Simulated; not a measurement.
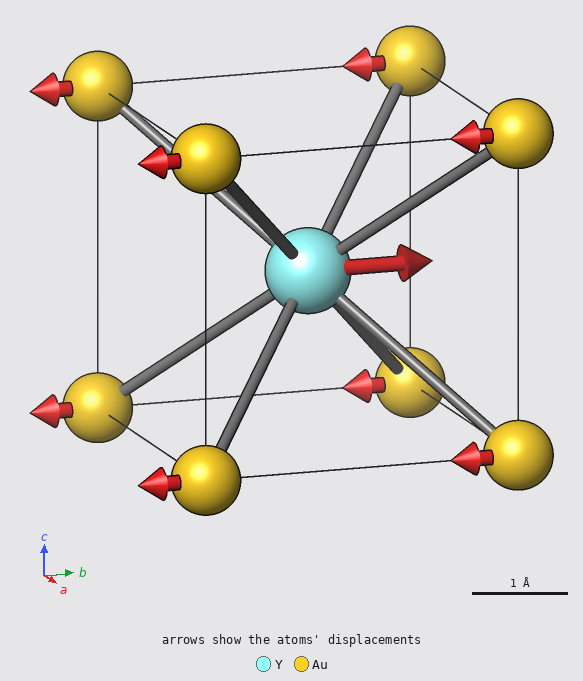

One vibrational mode of a crystal of YAu at the zone centre. The red arrows give the relative displacements of the atoms. The picture is a ball-and-stick view of the cell of the calculation, seen slightly off an axis.

All numbers below come from DFT LDA, scalar-relativistic, plane waves, PAW.

Input file:
```yaml
crystal:
  lattice:
    - [3.5147335886, 0.0, 0.0]
    - [0.0, 3.5147335886, 0.0]
    - [0.0, 0.0, 3.5147335886]
  atoms:
    - { symbol: "Y", position: [0.5, 0.5, 0.5] }
    - { symbol: Au, position: [0.0, 0.0, 0.0] }
basis:
  ecutwfc: 420
kpoints:
  mp_grid: { grid: [12, 12, 12] }
hamiltonian:
  xc: lda
scf:
  occupations: { method: fermi_dirac, width: 0.15 }
output:
  eigenvalues: true
phonons:
  method: dfpt
  eigenvectors: true
```

Command:
```bash
dft run input.yaml --threads 1 --pin off --max-ram 3072MiB --backend cpu --events-out ev --progress --plain --runs-dir out
```

The frequencies depend somewhat on the k-mesh and the smearing.

Give the symmetry, activity and frequency of this mode.

Answer. This is the T₁u mode (triply degenerate; one member of the set is drawn) at 110 cm⁻¹, the only optical level, infrared-active by symmetry. The Y sublattice moves against the Au sublattice, along b; the kinetic energy is shared as Y 69 %, Au 31 %. In this calculation the crystal has no gap, so free carriers would screen its infrared response.

Time and hardware: a run of the LDA phonon calculation behind this needed 40 s on one thread of Arm Neoverse V1, with a peak memory of 0.72 GiB. The host was shared, and the program was a development build.
